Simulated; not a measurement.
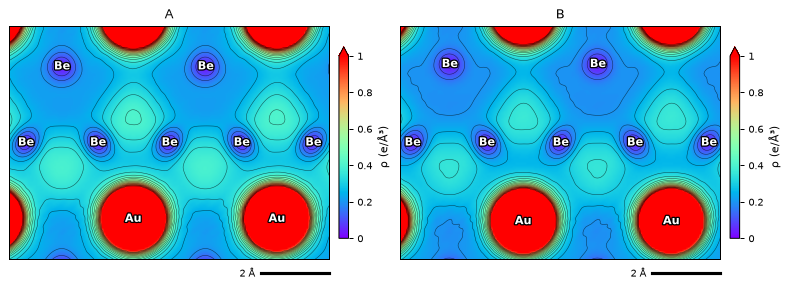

Be₅Au. The valence charge density (pseudo) of two cells that differ in size, on the (101̄) plane of each (indices in the axes of the calculation cell), at one length scale and on one colour scale; one has 8.6 and the other 9.4 Å³ an atom.

Space group F-43m; computed without spin polarisation.

These are results of DFT r2SCAN, scalar-relativistic, plane waves, PAW, not measurements.

The density is the valence pseudo-density of a PAW calculation; it isn't the true density close to the nuclei.

### Which panel shows the smaller cell, and what does the compression change?

Panel A is the smaller cell, by 9 % in volume. From the larger cell to the smaller, Be–Au goes from 2.53 to 2.45 Å, and the density at its midpoint from 0.39 to 0.44 e/Å³; Be–Be goes from 2.16 to 2.10 Å, and the density at its midpoint from 0.3 to 0.33 e/Å³; the pressure goes from 0.0 to 16 GPa.

Wall time of the runs with 6 atoms in the input: r2SCAN relaxation, 16 s on one thread of Intel Xeon 6975P-C (Granite Rapids); r2SCAN cell relaxation, 63 s on one thread of Arm Neoverse V1. The times give a sense of scale, and aren't a controlled comparison. The hosts were shared, and the program was a development build.
